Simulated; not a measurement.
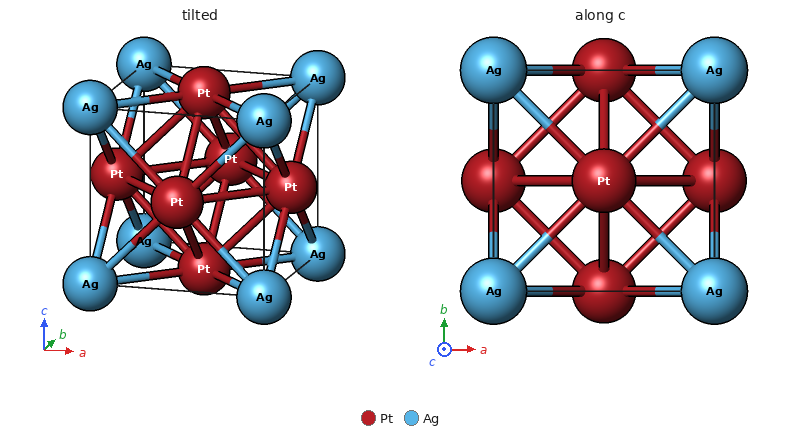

AgPt₃, Cu₃Au (L1₂) type, space group Pm-3m (No. 221), a = 3.900 Å, b = 3.900 Å, c = 3.900 Å, α = 90.00°, β = 90.00°, γ = 90.00°. Ball-and-stick drawing of the structure, looking slightly off an axis and along the c axis. The edges of the conventional unit cell are marked. This one geometry was run with four functionals. The cell is a structure as deposited in the Crystallography Open Database.

Alike in all runs: unnamed code; potentials built-in PAW; cutoff 420 eV; k mesh 4 × 4 × 4 on the run's cell of 4 atoms; occupations fermi-dirac, width 0.05 eV; no spin polarisation; no spin-orbit coupling. All runs are metallic.

```tsv
level	pressure (GPa)
PBE0	12.3
HSE06	?
PBEsol	7.7
LDA	2.0
```

### What does HSE06 give?

Pressure 11.9 GPa. That is between PBEsol and PBE0 in pressure.

### Order the levels by the equilibrium volume that these pressures point to, smallest first.

LDA (2.0 GPa), PBEsol (7.7 GPa), HSE06 (11.9 GPa), PBE0 (12.3 GPa). A higher pressure at one volume points to a larger equilibrium volume, as long as the bulk moduli are alike; rows a few tenths of a GPa apart can't be told apart.

Notes on single rows: PBE0 and HSE06: the k mesh is coarse (spacing up to 0.40 Å⁻¹), so the values aren't converged, least of all with exact exchange; PBE0, HSE06, PBEsol and LDA: the k mesh is coarse (spacing up to 0.40 Å⁻¹), so the values aren't converged.

Caveat: rows whose functional differs from that of their potentials carry a shift in pressure and volume, which can reorder them; spin-orbit coupling is left out, which matters for Pt, if less for volumes and forces than for levels.

Timing: 4 timed runs behind this (inputs of 4 atoms) took 2.2 to 29 s of wall time each, on 2 threads of Arm Neoverse V2. Launch command: `dft run input.yaml --threads 2 --pin off --max-ram 5632MiB --backend cpu --events-out ev --progress --plain --runs-dir out`. The hosts were shared, so the times are rough. The program was a development build.
